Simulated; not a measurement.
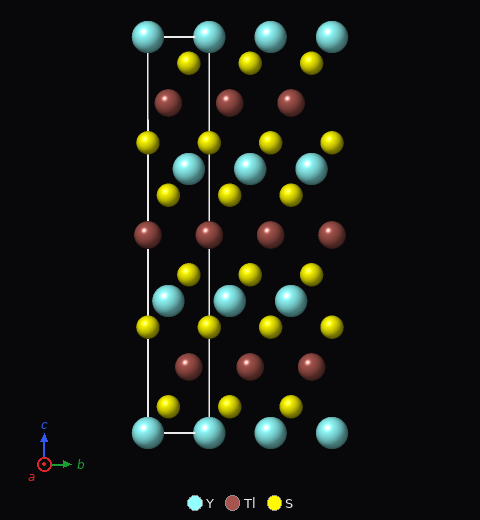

Projection along an edge of the hexagonal mesh, stacking direction c upwards. Every atom sits on one of the three columns of the mesh; call them A, B, C in the order in which they first turn up. The sequence starts with the first layer at or above the cell's origin.

YTlS₂ (space group R-3m, No. 166): the input geometry of an electronic-structure calculation (not necessarily at equilibrium).

List the layers of one repeat.

Y(A) – S(B) – Tl(C) – S(A) – Y(B) – S(C) – Tl(A) – S(B) – Y(C) – S(A) – Tl(B) – S(C) (twelve layers in 22.46 Å).

How are the S layers alone stacked?

S layers alone: BACBAC, the cubic type.

Which positions between or in the S layers do the other atoms fill?

Tl: three octahedral sites; Y: three octahedral sites (per hexagonal cell).

Run time: the PBE+D3(BJ) single point behind this (4 atoms in its input) took 4.6 s on one thread (processor not recorded). The program was a development build.
